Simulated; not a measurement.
Hg: phonon calculation (part 1 of 2)

The run: phonon calculation of Hg (2 atoms in the cell). Method and program: DFT, RPBE, plane waves, PAW, no spin polarisation.

The structure derives from a Materials Project entry. Figures and captions count atoms from 1; the log counts them from 0 in places.

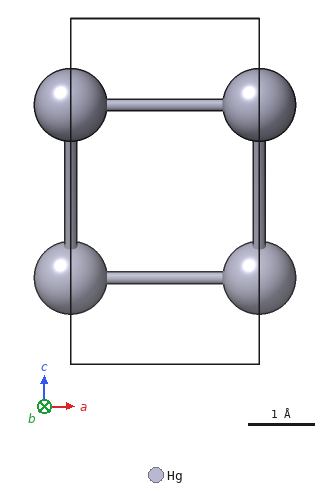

The input geometry (ball-and-stick view of the reduced cell, along the b axis; atoms are numbered from 1 in the order of the input). Near neighbours in the crystal (not all of them lie inside the picture): Hg has 8 Hg at 2.86 to 3.05 Å.

**Summary**

```csv
quantity,value
outcome,converged
space group (tolerance 0.01 Å),C2/m (12)
electrons treated,40
free energy,−27655.7331 eV
Fermi energy,15.738 eV
largest force (length of the vector),under 0.001 eV/Å
hardware,"1 thread of Intel Xeon (Granite Rapids), 96 GiB of memory available, shared host"
wall time,98 s
peak memory,0.71 GiB
```

**Remarks**

Settings noted for this run: scf.initial_density.chi_scale = 0.1, hamiltonian.xc = "rpbe", scf.occupations.method = "cold", scf.occupations.width = 0.005. Spin–orbit coupling is left out, which matters for Hg.

**Input file**
```yaml
crystal:
  lattice:
    - [2.77459159422, 0.0, -0.69902800771]
    - [0.0, 5.24542785781, 0.0]
    - [-2.0010972685, 0.0, 3.64756877647]
  atoms:
    - { symbol: Hg, position: [0.749859266764, 0.25, 0.74996865872] }
    - { symbol: Hg, position: [0.250140733236, 0.75, 0.25003134128] }
kpoints:
  mp_grid: { grid: [12, 6, 10] }
scf:
  occupations: { method: cold, width: 0.005 }
  initial_density: { chi_scale: 0.1 }
hamiltonian:
  xc: rpbe
  pseudopotentials: { kind: paw }
phonons:
  supercell: [1, 1, 1]
```

Run as:
```bash
dft run input.yaml --threads 1 --pin off --max-ram 3072MiB --backend cpu --events-out ev --progress --plain --runs-dir out
```

**Output**
```
Engine: dft, x86_64-unknown-linux-gnu
Pseudopotentials: kind: paw
Pseudopotential: Hg, paw, valence charge 20, recommended cutoff 420 eV (normal), Hg.paw
Functional definition: RPBE
  parameter kappa = 0.804
  parameter beta = 0.06672455060314922
  exchange = rpbe_x(kappa = kappa, mu = beta*pi^2/3)
  correlation = pbe_c(beta = beta)
Crystal: 2 atoms, lattice volume = 45.749 Å³
Basis set: ecut = 420 eV, 875 PW (Γ), exchange–correlation on 40×72×60 points (8 copies of the dense FFT grid, shifted against one another)
Bands: 24, of which v1, the nominal top of the filled ones, is band 20 counted from 1 (19 counted from 0)
Symmetry: 4 space group operations
k-points: 248 of 720
Non-local potential: Hg, projectors of the file, l = 0: 3, l = 1: 2, l = 2: 2, l = 3: 1
PAW form: soft (Blöchl's): semilocal exchange-correlation on the pseudo side does not see the compensation charge
PAW frozen core: Hg, regenerated for the run's functional, and the local potential with it (the file was generated under x = pbe(κ = 0.804, μ = 0.2195149727645171), c = pbe(β = 0.06672455060314922))
PAW one-centre angular grid: Hg, 590 points (default); XC on 64 Gauss nodes
Initial density: superposition of atomic densities (chi_scale 0.1, normalization cell)
Initial wavefunctions: pseudopotential atomic-orbital guess
Functional: x = rpbe, c = pbe(β = 0.06672455060314922)
SCF iter   1: F=—  HF=-27655.790596 eV  |F-HF|=—  |Δ(HF+E_count)|=         —  Δρ=2.22e-2  dr2=2.69e-1  ethr=3.10e-3  ⟨swp⟩=5.2  Hψ=22951  notcnv=0
preconditioner: auto → none  [insulator: Δε(μ)=0.011 eV  Ē_g=11.725 eV  σ=0.005 eV  W_gap=0.73  n_scr=16 (ndim 8)  ℏωp=26.9 eV  f_vac=0.001  D(μ)=1.49/eV (n_scr^D=12)  ε∞_Penn≈6.3]
SCF iter   2: F=—  HF=-27655.734396 eV  |F-HF|=—  |Δ(HF+E_count)|=   5.62e-2  S|Δr|=    0.00e0  Δρ=8.38e-3  dr2=1.19e-2  ethr=6.72e-4  ⟨swp⟩=2.1  Hψ=11629  notcnv=0  defer=34
SCF iter   3: F=—  HF=-27655.732530 eV  |F-HF|=—  |Δ(HF+E_count)|=   1.87e-3  S|Δr|=    0.00e0  Δρ=3.40e-3  dr2=3.26e-3  ethr=2.97e-5  ⟨swp⟩=2.0  Hψ=11330  notcnv=0  defer=34
SCF iter   4: F=—  HF=-27655.733060 eV  |F-HF|=—  |Δ(HF+E_count)|=   5.29e-4  S|Δr|=    0.00e0  Δρ=3.37e-4  dr2=1.32e-5  ethr=8.16e-6  ⟨swp⟩=2.2  Hψ=9449  notcnv=0  defer=34
SCF iter   5: F=—  HF=-27655.733061 eV  |F-HF|=—  |Δ(HF+E_count)|=   1.86e-6  S|Δr|=    0.00e0  Δρ=2.91e-5  dr2=2.40e-7  ethr=3.30e-8  ⟨swp⟩=2.1  Hψ=9945  notcnv=0  defer=34
SCF iter   6: F=—  HF=-27655.733064 eV  |F-HF|=—  |Δ(HF+E_count)|=   3.01e-6  S|Δr|=    0.00e0  Δρ=5.19e-6  dr2=4.38e-9  ethr=6.00e-10  ⟨swp⟩=2.0  Hψ=8963  notcnv=0  defer=34
SCF iter   7: F=-27655.733064 eV  HF=-27655.733064 eV  |F-HF|=4.00e-11  |Δ(HF+E_count)|=   8.36e-9  S|Δr|=    0.00e0  Δρ=5.26e-7  dr2=5.70e-11  ethr=1.00e-12  ⟨swp⟩=4.0  Hψ=26037  notcnv=0
SCF 1 converged in 7 iterations: F = -27655.733064 eV  dr2 = 5.70e-11
  greatest PAW one-centre occupation: 1.000 electrons in one spin orbital (limit 2), on the Hg atom at site 1 (counted from 0), in its partial waves of l = 0
the harmonic batch is taken at displacements of 0.000625 Å and a dr2 threshold of 3.9e-12 eV from here on, in place of 0.0025 Å and 6.3e-11 eV, a step that its levels, its solves or its constants may not bear out (scf.occupations.method, Limitations)
SCF iter   1: F=—  HF=-27655.790596 eV  |F-HF|=—  |Δ(HF+E_count)|=         —  Δρ=2.22e-2  dr2=2.69e-1  ethr=3.10e-3  ⟨swp⟩=5.2  Hψ=22951  notcnv=0
SCF iter   2: F=—  HF=-27655.734396 eV  |F-HF|=—  |Δ(HF+E_count)|=   5.62e-2  S|Δr|=    0.00e0  Δρ=8.38e-3  dr2=1.19e-2  ethr=6.72e-4  ⟨swp⟩=2.1  Hψ=11629  notcnv=0  defer=34
SCF iter   3: F=—  HF=-27655.732530 eV  |F-HF|=—  |Δ(HF+E_count)|=   1.87e-3  S|Δr|=    0.00e0  Δρ=3.40e-3  dr2=3.26e-3  ethr=2.97e-5  ⟨swp⟩=2.0  Hψ=11330  notcnv=0  defer=34
SCF iter   4: F=—  HF=-27655.733060 eV  |F-HF|=—  |Δ(HF+E_count)|=   5.29e-4  S|Δr|=    0.00e0  Δρ=3.37e-4  dr2=1.32e-5  ethr=8.16e-6  ⟨swp⟩=2.2  Hψ=9449  notcnv=0  defer=34
SCF iter   5: F=—  HF=-27655.733061 eV  |F-HF|=—  |Δ(HF+E_count)|=   1.86e-6  S|Δr|=    0.00e0  Δρ=2.91e-5  dr2=2.40e-7  ethr=3.30e-8  ⟨swp⟩=2.1  Hψ=9945  notcnv=0  defer=34
SCF iter   6: F=—  HF=-27655.733064 eV  |F-HF|=—  |Δ(HF+E_count)|=   3.01e-6  S|Δr|=    0.00e0  Δρ=5.19e-6  dr2=4.38e-9  ethr=6.00e-10  ⟨swp⟩=2.0  Hψ=8963  notcnv=0  defer=34
SCF iter   7: F=—  HF=-27655.733064 eV  |F-HF|=—  |Δ(HF+E_count)|=   8.35e-9  S|Δr|=    0.00e0  Δρ=5.30e-7  dr2=5.74e-11  ethr=1.09e-11  ⟨swp⟩=2.0  Hψ=8897  notcnv=0  defer=34
SCF iter   8: F=—  HF=-27655.733064 eV  |F-HF|=—  |Δ(HF+E_count)|=  6.55e-11  S|Δr|=    0.00e0  Δρ=1.11e-7  dr2=7.46e-12  ethr=1.00e-12  ⟨swp⟩=5.9  Hψ=25370  notcnv=0
SCF iter   9: F=-27655.733064 eV  HF=-27655.733064 eV  |F-HF|=0.00e0  |Δ(HF+E_count)|=    0.00e0  S|Δr|=    0.00e0  Δρ=2.25e-8  dr2=1.45e-13  ethr=1.00e-12  ⟨swp⟩=4.9  Hψ=22023  notcnv=0
SCF 2 converged in 9 iterations: F = -27655.733064 eV  dr2 = 1.45e-13
Symmetry: 2 space group operations
k-points: 248 of 720 (time reversal used)
Initial density: handed on by an earlier stage of this run
Initial wavefunctions: pseudopotential atomic-orbital guess (no wavefunctions were taken with the density)
iter 1 solved again at ethr=3.31e-9 eV; its pass at ethr=3.10e-3 eV (dr2=1.33e-6 eV) is discarded
SCF iter   1: F=—  HF=-27655.733068 eV  |F-HF|=—  |Δ(HF+E_count)|=         —  Δρ=2.47e-5  dr2=1.37e-7  ethr=3.31e-9  ⟨swp⟩=4.8  Hψ=47686  notcnv=0
preconditioner: auto → none  [insulator: Δε(μ)=0.005 eV  Ē_g=11.948 eV  σ=0.005 eV  W_gap=0.55  n_scr=16 (ndim 8)  ℏωp=26.9 eV  f_vac=0.000  D(μ)=2.28/eV (n_scr^D=18)  ε∞_Penn≈6.1]
SCF iter   2: F=—  HF=-27655.733064 eV  |F-HF|=—  |Δ(HF+E_count)|=   4.03e-6  S|Δr|=    0.00e0  Δρ=1.12e-5  dr2=1.20e-8  ethr=3.43e-10  ⟨swp⟩=2.0  Hψ=8862  notcnv=0
SCF iter   3: F=—  HF=-27655.733064 eV  |F-HF|=—  |Δ(HF+E_count)|=   4.85e-9  S|Δr|=    0.00e0  Δρ=3.90e-6  dr2=1.53e-9  ethr=3.01e-11  ⟨swp⟩=1.2  Hψ=6001  notcnv=0
SCF iter   4: F=—  HF=-27655.733064 eV  |F-HF|=—  |Δ(HF+E_count)|=  8.69e-10  S|Δr|=    0.00e0  Δρ=1.42e-7  dr2=6.76e-12  ethr=3.84e-12  ⟨swp⟩=2.2  Hψ=8222  notcnv=0
SCF iter   5: F=-27655.733064 eV  HF=-27655.733064 eV  |F-HF|=0.00e0  |Δ(HF+E_count)|=  7.28e-12  S|Δr|=    0.00e0  Δρ=6.02e-8  dr2=4.53e-13  ethr=1.00e-12  ⟨swp⟩=5.0  Hψ=22773  notcnv=0
SCF 3 converged in 5 iterations: F = -27655.733064 eV  dr2 = 4.53e-13
  greatest PAW one-centre occupation: 1.000 electrons in one spin orbital (limit 2), on the Hg atom at site 0 (counted from 0), in its partial waves of l = 0
iter 1 solved again at ethr=3.31e-9 eV; its pass at ethr=3.10e-3 eV (dr2=1.32e-6 eV) is discarded
SCF iter   1: F=—  HF=-27655.733068 eV  |F-HF|=—  |Δ(HF+E_count)|=         —  Δρ=2.47e-5  dr2=1.37e-7  ethr=3.31e-9  ⟨swp⟩=4.8  Hψ=47782  notcnv=0
SCF iter   2: F=—  HF=-27655.733064 eV  |F-HF|=—  |Δ(HF+E_count)|=   4.03e-6  S|Δr|=    0.00e0  Δρ=1.12e-5  dr2=1.20e-8  ethr=3.43e-10  ⟨swp⟩=2.0  Hψ=8859  notcnv=0
SCF iter   3: F=—  HF=-27655.733064 eV  |F-HF|=—  |Δ(HF+E_count)|=   4.86e-9  S|Δr|=    0.00e0  Δρ=3.90e-6  dr2=1.53e-9  ethr=3.01e-11  ⟨swp⟩=1.2  Hψ=6001  notcnv=0
SCF iter   4: F=—  HF=-27655.733064 eV  |F-HF|=—  |Δ(HF+E_count)|=  8.59e-10  S|Δr|=    0.00e0  Δρ=1.42e-7  dr2=6.83e-12  ethr=3.84e-12  ⟨swp⟩=2.2  Hψ=8220  notcnv=0
SCF iter   5: F=-27655.733064 eV  HF=-27655.733064 eV  |F-HF|=1.09e-11  |Δ(HF+E_count)|=  3.64e-12  S|Δr|=    0.00e0  Δρ=6.05e-8  dr2=4.75e-13  ethr=1.00e-12  ⟨swp⟩=5.0  Hψ=22771  notcnv=0
SCF 4 converged in 5 iterations: F = -27655.733064 eV  dr2 = 4.75e-13
Symmetry: 1 space group operations
k-points: 364 of 720 (time reversal used)
iter 1 solved again at ethr=3.47e-9 eV; its pass at ethr=3.10e-3 eV (dr2=1.39e-6 eV) is discarded
SCF iter   1: F=—  HF=-27655.733068 eV  |F-HF|=—  |Δ(HF+E_count)|=         —  Δρ=2.13e-5  dr2=1.51e-7  ethr=3.47e-9  ⟨swp⟩=4.8  Hψ=70116  notcnv=0
SCF iter   2: F=—  HF=-27655.733064 eV  |F-HF|=—  |Δ(HF+E_count)|=   4.03e-6  S|Δr|=    0.00e0  Δρ=1.04e-5  dr2=4.38e-8  ethr=3.79e-10  ⟨swp⟩=2.0  Hψ=13085  notcnv=0
SCF iter   3: F=—  HF=-27655.733064 eV  |F-HF|=—  |Δ(HF+E_count)|=   6.52e-9  S|Δr|=    0.00e0  Δρ=6.36e-6  dr2=6.69e-9  ethr=1.09e-10  ⟨swp⟩=2.0  Hψ=13000  notcnv=0
SCF iter   4: F=—  HF=-27655.733064 eV  |F-HF|=—  |Δ(HF+E_count)|=  6.00e-10  S|Δr|=    0.00e0  Δρ=2.84e-6  dr2=8.45e-10  ethr=1.67e-11  ⟨swp⟩=2.7  Hψ=13025  notcnv=0
SCF iter   5: F=—  HF=-27655.733064 eV  |F-HF|=—  |Δ(HF+E_count)|=  3.89e-10  S|Δr|=    0.00e0  Δρ=3.95e-7  dr2=1.98e-11  ethr=2.11e-12  ⟨swp⟩=2.3  Hψ=12851  notcnv=0
SCF iter   6: F=-27655.733064 eV  HF=-27655.733064 eV  |F-HF|=3.64e-12  |Δ(HF+E_count)|=  1.46e-11  S|Δr|=    0.00e0  Δρ=4.22e-8  dr2=3.71e-13  ethr=1.00e-12  ⟨swp⟩=5.0  Hψ=34438  notcnv=0
SCF 5 converged in 6 iterations: F = -27655.733064 eV  dr2 = 3.71e-13
iter 1 solved again at ethr=3.47e-9 eV; its pass at ethr=3.10e-3 eV (dr2=1.39e-6 eV) is discarded
SCF iter   1: F=—  HF=-27655.733068 eV  |F-HF|=—  |Δ(HF+E_count)|=         —  Δρ=2.13e-5  dr2=1.52e-7  ethr=3.47e-9  ⟨swp⟩=4.8  Hψ=70145  notcnv=0
SCF iter   2: F=—  HF=-27655.733064 eV  |F-HF|=—  |Δ(HF+E_count)|=   4.03e-6  S|Δr|=    0.00e0  Δρ=1.04e-5  dr2=4.38e-8  ethr=3.79e-10  ⟨swp⟩=2.0  Hψ=13086  notcnv=0
SCF iter   3: F=—  HF=-27655.733064 eV  |F-HF|=—  |Δ(HF+E_count)|=   6.51e-9  S|Δr|=    0.00e0  Δρ=6.36e-6  dr2=6.70e-9  ethr=1.09e-10  ⟨swp⟩=2.0  Hψ=13000  notcnv=0
SCF iter   4: F=—  HF=-27655.733064 eV  |F-HF|=—  |Δ(HF+E_count)|=  5.71e-10  S|Δr|=    0.00e0  Δρ=2.84e-6  dr2=8.45e-10  ethr=1.67e-11  ⟨swp⟩=2.7  Hψ=13025  notcnv=0
SCF iter   5: F=—  HF=-27655.733064 eV  |F-HF|=—  |Δ(HF+E_count)|=  4.07e-10  S|Δr|=    0.00e0  Δρ=3.95e-7  dr2=1.99e-11  ethr=2.11e-12  ⟨swp⟩=2.3  Hψ=12843  notcnv=0
SCF iter   6: F=-27655.733064 eV  HF=-27655.733064 eV  |F-HF|=3.64e-12  |Δ(HF+E_count)|=  1.82e-11  S|Δr|=    0.00e0  Δρ=4.22e-8  dr2=3.71e-13  ethr=1.00e-12  ⟨swp⟩=5.0  Hψ=34428  notcnv=0
SCF 6 converged in 6 iterations: F = -27655.733064 eV  dr2 = 3.71e-13
the harmonic batch is taken at displacements of 0.0025 Å and a dr2 threshold of 6.3e-11 eV from here on, in place of 0.000625 Å and 3.9e-12 eV, a step that its levels, its solves or its constants may not bear out (scf.occupations.method, Limitations)
```
